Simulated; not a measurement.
ErAgSn

Input file:

```
crystal:
  lattice:
    - [4.827063957, 0.0, 0.0]
    - [-2.4135319785, 4.1803600124, 0.0]
    - [0.0, 0.0, 7.391105]
  atoms:
    - { symbol: Er, position: [0.0, 0.0, 0.726227], spin: 3.0 }
    - { symbol: Er, position: [0.0, 0.0, 0.273773], spin: 3.0 }
    - { symbol: Sn, position: [0.3333333333, 0.6666666667, 0.061137] }
    - { symbol: Sn, position: [0.6666666667, 0.3333333333, 0.938863] }
    - { symbol: Ag, position: [0.6666666667, 0.3333333333, 0.528128] }
    - { symbol: Ag, position: [0.3333333333, 0.6666666667, 0.471872] }
hamiltonian:
  xc: pbe
  pseudopotentials: { kind: paw }
magnetization:
  spin_polarized: true
kpoints:
  mp_grid: { grid: [7, 7, 4] }
scf:
  occupations: { method: fermi_dirac, width: 0.05 }
output:
  forces: true
  stress: true
  eigenvalues: true
  write_density: true
  write_potential: true
  elf: true
  volumetric_format: npy
```

Command:

```sh
dft run input.yaml --threads 2 --pin off --max-ram 5120MiB --backend cpu --events-out ev --progress --plain --runs-dir out
```

Below, planes, directions and counts refer to the conventional cell (a = 4.83 Å, b = 4.83 Å, c = 7.39 Å, α = 90.00°, β = 90.00°, γ = 120.00°).

Space group P-3m1; a cell that goes back to a database of computed crystals (as listed there, or changed since), not necessarily the ambient phase; computed pressure about 2 GPa in this cell; the SCF solution may not be the lowest one; no Hubbard U on the f states and no spin–orbit coupling; the program warned that an open shell was started evenly filled; spin-polarised.

Computed with Kohn-Sham DFT of a periodic cell, PBE, built-in PAW.

Core electrons are frozen (PAW), and the valence fields are smoothed inside the atomic spheres.

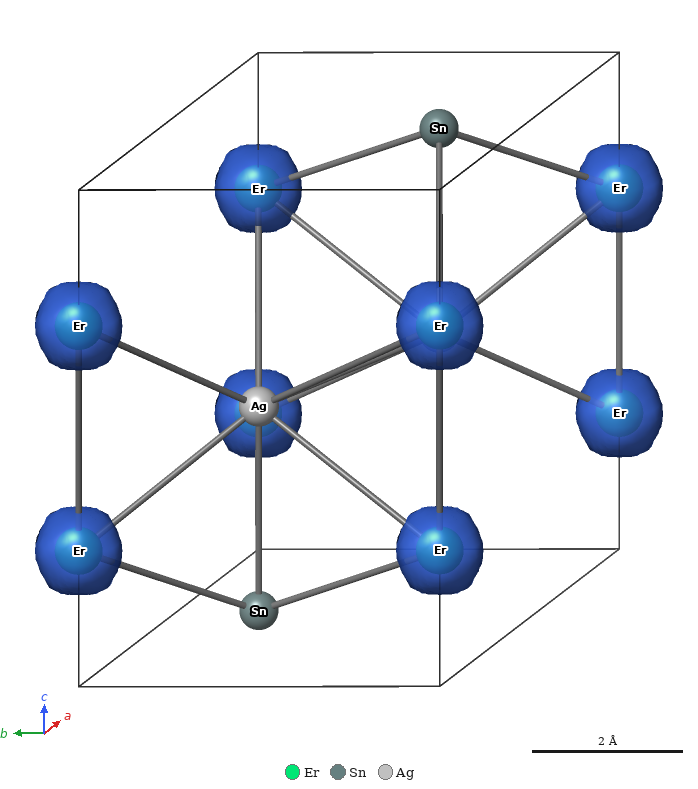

Figure 1. Isosurface of the spin density (up minus down) at +0.8 e/Å³ (blue), seen at an oblique angle. Sticks mark near contacts.

> Which atoms carry the moments, and with what signs?

The largest spin moments sit on Er: +2.5 μB (×2) in one cell of 6 atoms: parallel moments (a ferromagnetic arrangement) in this solution. The cell of the calculation (6 atoms) carries 5.0 μB of net spin moment.

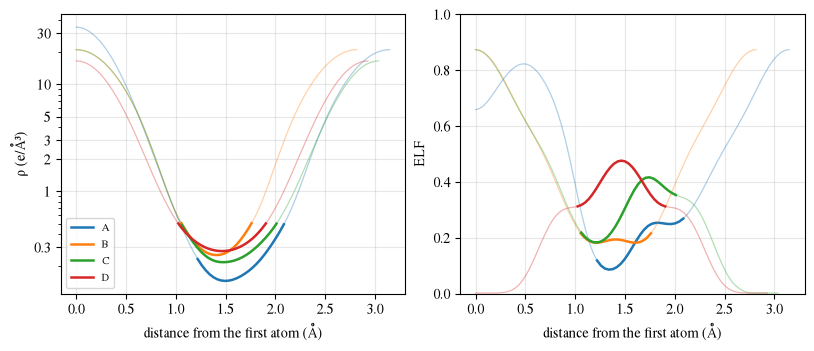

Figure 2. Valence pseudo-density and ELF along straight lines between neighbouring atoms. Thin, pale parts lie inside the atomic spheres.

> Which curve belongs to which contact (Ag–Ag, Ag–Sn, Er–Ag and Sn–Sn)? The first atom named is at distance zero.

Curve A: Er–Ag (3.15 Å): the density is about 0.15 e/Å³ at the midpoint; the ELF is about 0.15 at the midpoint: no shared electron pair shows on this line. Curve B: Ag–Ag (2.82 Å): the density is about 0.25 e/Å³ at the midpoint; the ELF is about 0.20 at the midpoint; no localised pair shows between them. Curve C: Ag–Sn (3.04 Å): ρ is about 0.22 e/Å³ halfway; the ELF is about 0.30 at the midpoint (no localised pair shows between them). Curve D: Sn–Sn (2.93 Å): the density is about 0.28 e/Å³ at the midpoint; the ELF is about 0.50 at the midpoint.

Cost: the PBE single point behind this (6 atoms in its input) took 1.8 min on 2 threads of Arm Neoverse V1, with a peak memory of 0.86 GiB. The host was shared, so the time is rough. The program was a development build.
